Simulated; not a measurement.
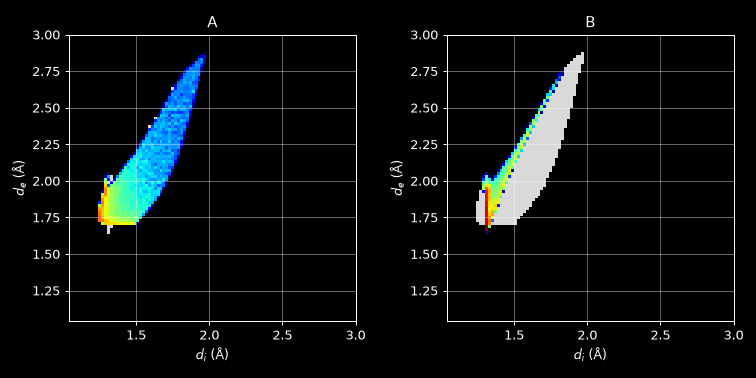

Fingerprint plots of the Hirshfeld surface computed for one BH$_{4}$ unit (covalently bonded non-metal atoms) in RbBH$_{4}$ in space group F-43m, each panel colouring one kind of contact over the whole plot in grey. The kinds are H···H, H···Rb, in shuffled order.

The surface is where the fragment's share of the procrystal density (the sum of the densities of spherically averaged neutral Hartree-Fock atoms) equals one half. d_i and d_e are the distances from the surface to the nearest nucleus inside and outside. From Rb on the atoms have core potentials, so only their outer electrons count. X–H bonds are as in the structure, not normalised.

Source of the atomic positions: coordinates from a relaxation with DFT PBE, scalar-relativistic, plane waves, PAW.

```
Rb B H
1.0
     7.03437    0.00000    0.00000
     0.00000    7.03437    0.00000
     0.00000    0.00000    7.03437
Rb B H
4 4 16
Direct
  0.00000 0.00000 0.00000
  0.00000 0.50000 0.50000
  0.50000 0.00000 0.50000
  0.50000 0.50000 0.00000
  0.50000 0.00000 0.00000
  0.50000 0.50000 0.50000
  0.00000 0.00000 0.50000
  0.00000 0.50000 0.00000
  0.10104 0.39896 0.10104
  0.60104 0.10104 0.89896
  0.89896 0.39896 0.89896
  0.39896 0.10104 0.10104
  0.10104 0.89896 0.60104
  0.60104 0.60104 0.39896
  0.89896 0.89896 0.39896
  0.39896 0.60104 0.60104
  0.60104 0.39896 0.60104
  0.10104 0.10104 0.39896
  0.39896 0.39896 0.39896
  0.89896 0.10104 0.60104
  0.60104 0.89896 0.10104
  0.10104 0.60104 0.89896
  0.39896 0.89896 0.89896
  0.89896 0.60104 0.10104
```

Which panel shows which contact, and what share of the surface does each take?

Answer. A: H···Rb, 55 % of the area, smallest d_i + d_e about 3.0 Å. B: H···H, 45 % of the area, smallest d_i + d_e about 3.0 Å.

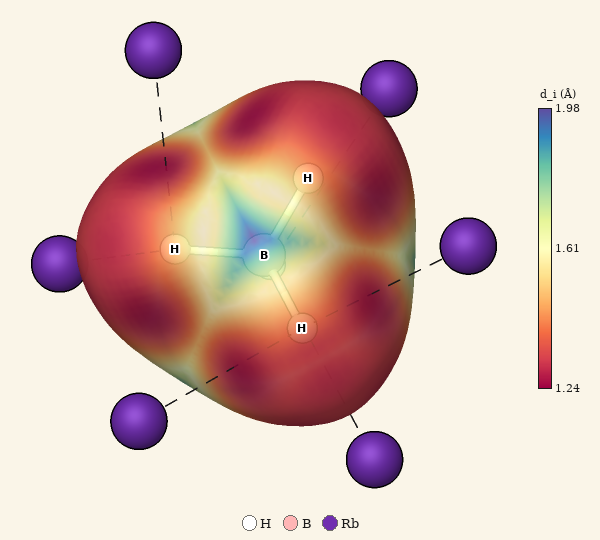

Hirshfeld surface computed for one BH$_{4}$ unit (covalently bonded non-metal atoms) in RbBH4 (F-43m), coloured by d_i. Dashed lines lead to the closest neighbours outside.

Cost: the PBE cell relaxation behind this (6 atoms in its input) took 6.3 s of wall time on 2 threads of Arm Neoverse V2, with a peak memory of 0.34 GiB. The command was `dft run input.yaml --threads 2 --pin off --max-ram 6144MiB --backend cpu --events-out ev --progress --plain --runs-dir out`. The host was shared with other jobs. The program was a development build.
